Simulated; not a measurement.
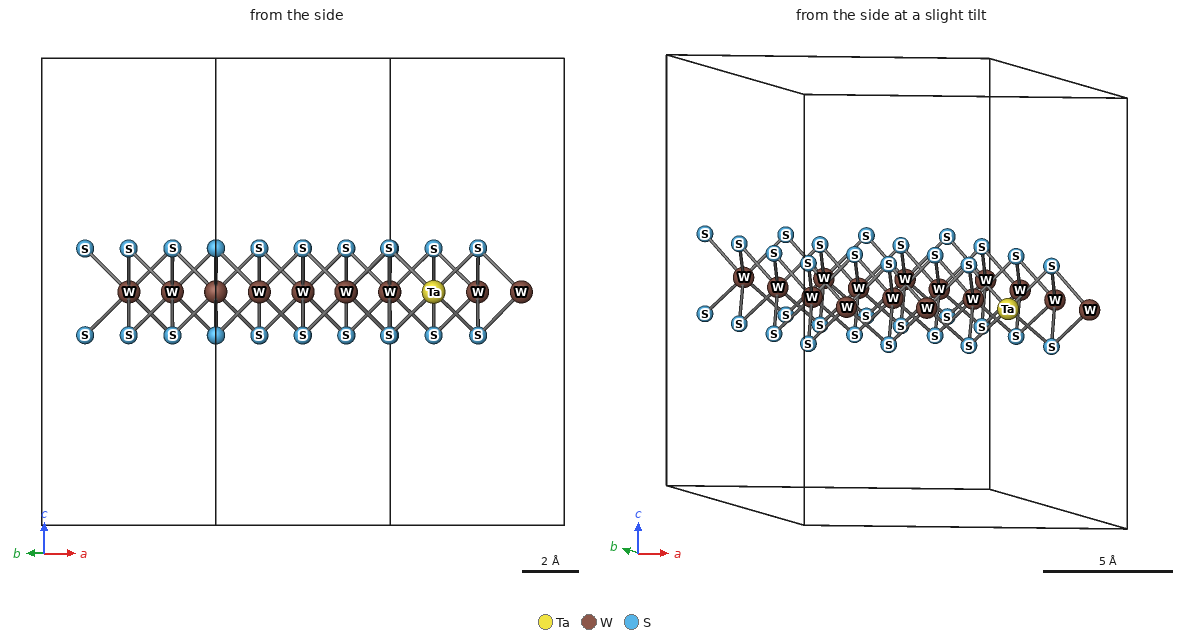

A ball-and-stick picture of a periodic sheet, seen from the side and from the side at a slight tilt. The surface normal points up in side views; the box is the simulation cell.

The cell holds 1 Ta, 15 W, 32 S.

Give the termination of both faces.

The top face ends in S, the bottom face in S. The two faces are alike.

How thick is it?

About 3.2 Å from the lowest to the highest atom, with about 14 Å of vacuum to the next image.

Count the planes and say what each contains, starting at the top.

Three planes: S / TaW15 / S.

Give the coordination of the atoms.

Ta is surrounded by six S in a trigonal prismatic arrangement at about 2.4 Å. Each W has six S in a trigonal prismatic arrangement at about 2.4 Å. Some metal-metal contacts may not be counted. The contacts within bonding distance build TaW15S32 layers parallel to the surface.

The cell started as a structure listed in the Materials Project, repeated into a supercell with a point defect put in. The atoms were relaxed in a fixed cell with DFT PBE+D3(BJ), scalar-relativistic, plane waves, PAW.
